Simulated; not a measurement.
A periodic structure is given below.

```
Ag I
1.0
     4.44260    0.00000    0.00000
     0.00000    4.44260    0.00000
     0.00000    0.00000    6.00000
Ag I
2 2
Direct
  0.00000 0.00000 0.00000
  0.50000 0.50000 0.00000
  0.50000 0.00000 0.30000
  0.00000 0.50000 0.70000
```

Characterise the structure given above.

The stoichiometry is AgI. The atoms follow space group P4/nmm (No. 129); the Bravais lattice is primitive tetragonal. One cell contains 2 Ag, 2 I, 4 atoms in all. Ag is linked to four I in a distorted tetrahedral arrangement at 2.86 Å. Each I atom has four Ag at 2.86 Å around it. Some metal-metal contacts may not be counted. The contacts within bonding distance build AgI layers parallel to (001).

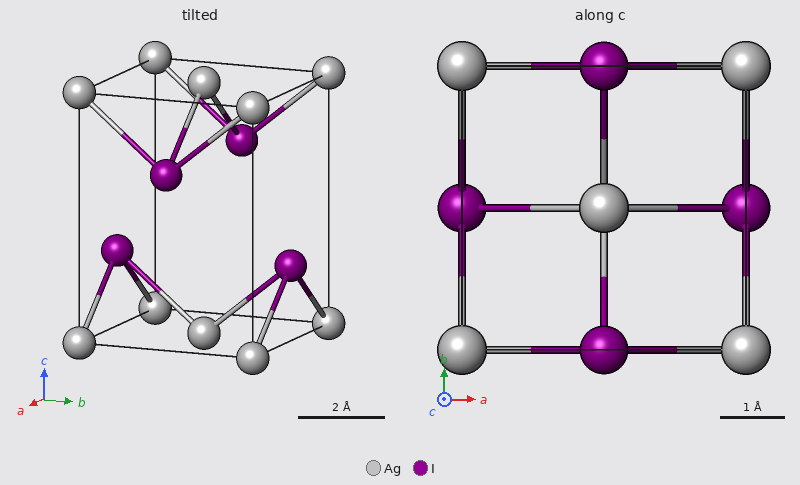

Ball-and-stick drawing of the structure, looking slightly off an axis and along the c axis. One conventional unit cell is framed, with atoms on its boundary repeated.

The cell started as a structure as deposited in the Crystallography Open Database. The cell was then strained or its atoms displaced on purpose. The program was used for an electronic-structure calculation on it.

Timing: the run behind this (4 atoms in its input) took 3.7 s (wall time) on one thread of Intel Xeon 6975P-C (Granite Rapids), with a peak memory of 0.51 GiB. Command: `dft run input.yaml --threads 1 --pin off --max-ram 4096MiB --backend cpu --events-out ev --progress --plain --runs-dir out`. The host was shared with other jobs. The program was a development build.
